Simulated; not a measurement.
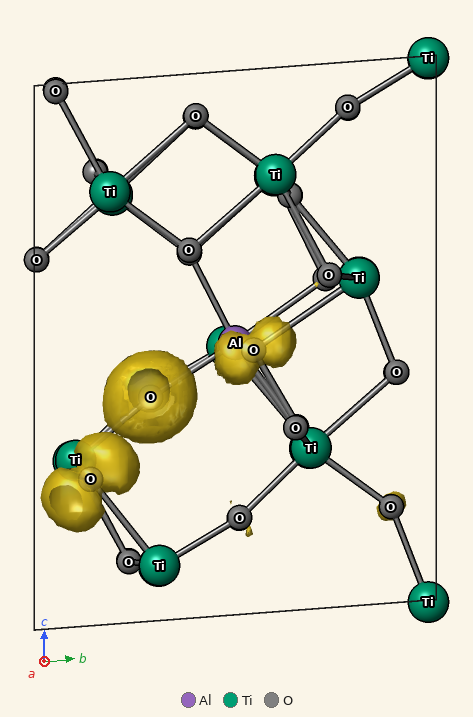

The picture shows: Al on a titanium site in TiO2 (48-site supercell, relaxed). Density of the Kohn–Sham states between +0.12 and +0.22 eV from the Fermi level (set midway between the highest filled and lowest empty level), scaled to one electron: yellow surface at 0.015 1/Å³, in the supercell (defect at the centre) seen along the a axis.

Host space group C2/m; k mesh 2×2×1, Gaussian smearing of 0.05 eV; spin-polarised. The host cell comes from a database of computed structures, not from a measurement. Periodic copies of the defect are only 7.5 Å apart, so its states may overlap. The defect started at one place with small seeded moments; other sites and spin states weren't tried.

Computed with an electronic-structure code, DFT PBE, scalar-relativistic, plane waves, PAW.

In a PAW calculation such maps are meaningful between the atoms, not at the nuclei.

> Is this a localised defect state, and where does it sit?

The state is localised: about 75 % of it stands above the even share that like atoms far from the site hold, and about 55 % lies on the seven atoms within 2.1 Å of the site, out of 48. The largest shares are on one O atom 1.9 Å from the site (45 %), two O atoms 4.2 Å from the site (25 % together), two O atoms 1.9 Å from the site (10 % together) and one O atom 4.2 Å from the site (under 10 %).
- Shares are sums over atomic cells sized by the Bader volumes.
- Projected on a minimal set of atomic orbitals, a measure other than the cells, its character is O 2p (over 95 %).
- The window holds 1 spin-orbital, empty, all of one spin.
- The perfect supercell's gap on this k mesh is 2.8 eV (semilocal functionals narrow gaps, and a coarse mesh can miss the band edges).

Run times: 35 s (state densities), 6.3 s (perfect supercell) and 120 s (neutral defect), on 4 threads of Intel(R) Xeon(R) 6975P-C (Granite Rapids), with other jobs on the host.
